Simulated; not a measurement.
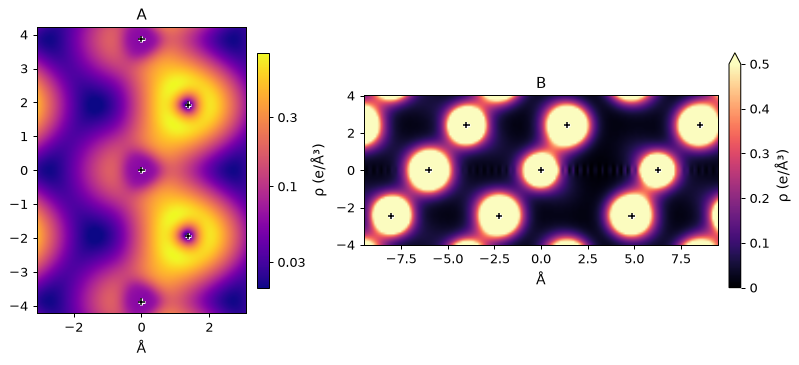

The valence electron density of 2 systems, each on a plane through atoms (crosses mark nuclei in the plane).

These are results of DFT r2SCAN, scalar-relativistic, plane waves, PAW, not measurements.

System 1: AlP, the (110) plane of the conventional cell. Space group F-43m.

System 2: Ge$_{2}$Sb$_{2}$Te$_{5}$, the (110) plane of the conventional cell. Space group P-3m1; a cell that goes back to a database of computed crystals (as listed there, or changed since), not necessarily the ambient phase.

```yaml
crystal:
  lattice:
    - [4.22693, 0.00000, 0.00000]
    - [-2.11347, 3.66063, 0.00000]
    - [0.00000, 0.00000, 18.31746]
  atoms:
    - { symbol: Ge, position: [0.00000, 0.00000, 0.32931] }
    - { symbol: Ge, position: [0.00000, 0.00000, 0.67069] }
    - { symbol: Sb, position: [0.33333, 0.66667, 0.11087] }
    - { symbol: Sb, position: [0.66667, 0.33333, 0.88913] }
    - { symbol: Te, position: [0.00000, 0.00000, 0.00000] }
    - { symbol: Te, position: [0.33333, 0.66667, 0.79411] }
    - { symbol: Te, position: [0.66667, 0.33333, 0.20589] }
    - { symbol: Te, position: [0.33333, 0.66667, 0.40572] }
    - { symbol: Te, position: [0.66667, 0.33333, 0.59428] }
```

Q: Which map belongs to which system?

A: Panel A is system 1, AlP: the plane holds Al and P. Al–P (2.37 Å): ρ is about 0.52 e/Å³ halfway. Panel B is system 2, Ge$_{2}$Sb$_{2}$Te$_{5}$: the plane holds Ge, Sb and Te. Ge–Te (2.81 Å): the density is about 0.37 e/Å³ at the midpoint.

Wall times: r2SCAN cell relaxation (2 atoms), 7.1 s on 2 threads of Intel Xeon Platinum 8259CL (Skylake/Cascade Lake); r2SCAN single point (9 atoms), 9.1 min on 2 threads of Intel Xeon at 2.5 GHz (Skylake/Cascade Lake). Launch command: `dft run input.yaml --threads 2 --pin off --max-ram 5120MiB --backend cpu --events-out ev --progress --plain --runs-dir out`. The times give a sense of scale, and aren't a controlled comparison. The hosts were shared with other jobs. The program was a development build.
